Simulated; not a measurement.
**Single-point calculation of TiW (part 1 of 3)**

System: TiW (slab, 10 atoms in the cell).
Method: DFT, PBE, plane waves, PAW, no spin polarisation.

The structure derives from a Materials Project entry. Figures and captions count atoms from 1; the log counts them from 0 in places.

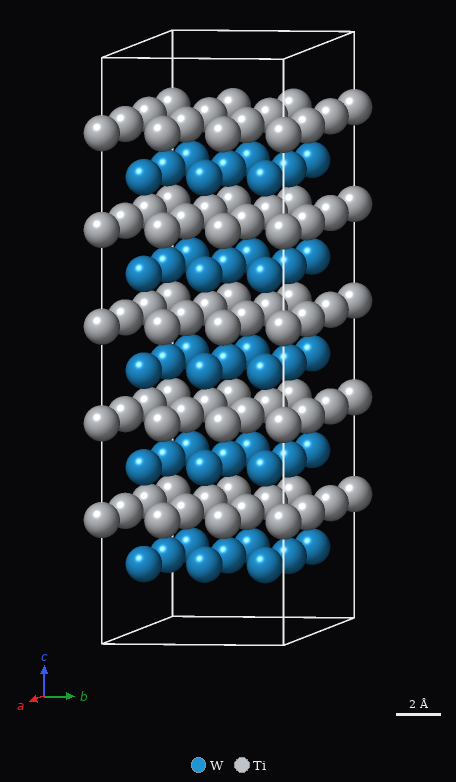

Fig. 1: The structure as given in the input (spheres-only view of the 3 × 3 repeat of the cell, with the vacuum cut short, seen slightly off an axis).

The input
```yaml
crystal:
  lattice:
    - [2.771646362, 0.0, 0.0]
    - [-0.9480915901, 2.6044473296, 0.0]
    - [0.0, 0.0, 35.1676675722]
  atoms:
    - { symbol: W, position: [0.5, 0.5, 0.2132640723] }
    - { symbol: Ti, position: [0.0, 0.0, 0.2769831674] }
    - { symbol: W, position: [0.5, 0.5, 0.3407022624] }
    - { symbol: Ti, position: [0.0, 0.0, 0.4044213574] }
    - { symbol: W, position: [0.5, 0.5, 0.4681404525] }
    - { symbol: Ti, position: [0.0, 0.0, 0.5318595475] }
    - { symbol: W, position: [0.5, 0.5, 0.5955786426] }
    - { symbol: Ti, position: [0.0, 0.0, 0.6592977376] }
    - { symbol: W, position: [0.5, 0.5, 0.7230168326] }
    - { symbol: Ti, position: [0.0, 0.0, 0.7867359277] }
kpoints:
  mp_grid: { grid: [13, 13, 1] }
hamiltonian:
  xc: pbe
scf:
  occupations: { method: tetrahedron_uncorrected }
output:
  forces: true
  eigenvalues: true
  stress: true
efield:
  axis: 3
  dipole_correction: true
  ramp_width: 0.04
accuracy: medium
```

Run on 2 threads of Arm Neoverse V1, 24 GiB of memory available, shared host.

Command:
```bash
dft run input.yaml --threads 2 --pin off --max-ram 5632MiB --backend cpu --events-out ev --progress --plain --runs-dir out
```

Output
```
Engine: dft, aarch64-unknown-linux-gnu
Pseudopotentials: kind: paw
Pseudopotential: W, paw, valence charge 14, recommended cutoff 420 eV (normal), W.paw
Pseudopotential: Ti, paw, valence charge 12, recommended cutoff 420 eV (normal), Ti.paw
Functional definition: PBE
  parameter kappa = 0.804
  parameter beta = 0.06672455060314922
  exchange = pbe_x(kappa = kappa, mu = beta*pi^2/3)
  correlation = pbe_c(beta = beta)
Crystal: 10 atoms, lattice volume = 253.862 Å³
Basis set: ecut = 420 eV, 5011 PW (Γ), exchange–correlation on 40×40×480 points (8 copies of the dense FFT grid, shifted against one another)
Bands: 78, of which v1, the nominal top of the filled ones, is band 65 counted from 1 (64 counted from 0)
Symmetry: 4 space group operations
Space group: Cmm2 (ITA 35), of the structure as read, at distance tolerance 6.3e-5 Å
k-points: 49 of 169
Non-local potential: W, projectors of the file, l = 0: 3, l = 1: 2, l = 2: 2, l = 3: 1
Non-local potential: Ti, projectors of the file, l = 0: 3, l = 1: 2, l = 2: 3, l = 3: 1
PAW form: soft (Blöchl's): semilocal exchange-correlation on the pseudo side does not see the compensation charge
PAW one-centre angular grid: W, 590 points (default); XC on 64 Gauss nodes
PAW one-centre angular grid: Ti, 590 points (default); XC on 64 Gauss nodes
Initial density: superposition of atomic densities (neutral atoms: chi_scale 0, normalization atom), corrected by the library's trained network
Initial wavefunctions: pseudopotential atomic-orbital guess
Functional: x = pbe(κ = 0.804, μ = 0.2195149727645171), c = pbe(β = 0.06672455060314922)
```

Run time: the run behind this (10 atoms in its input) took 4 min (wall time) on 2 threads of Arm Neoverse V1. The machine was shared with other jobs. The program was a development build.
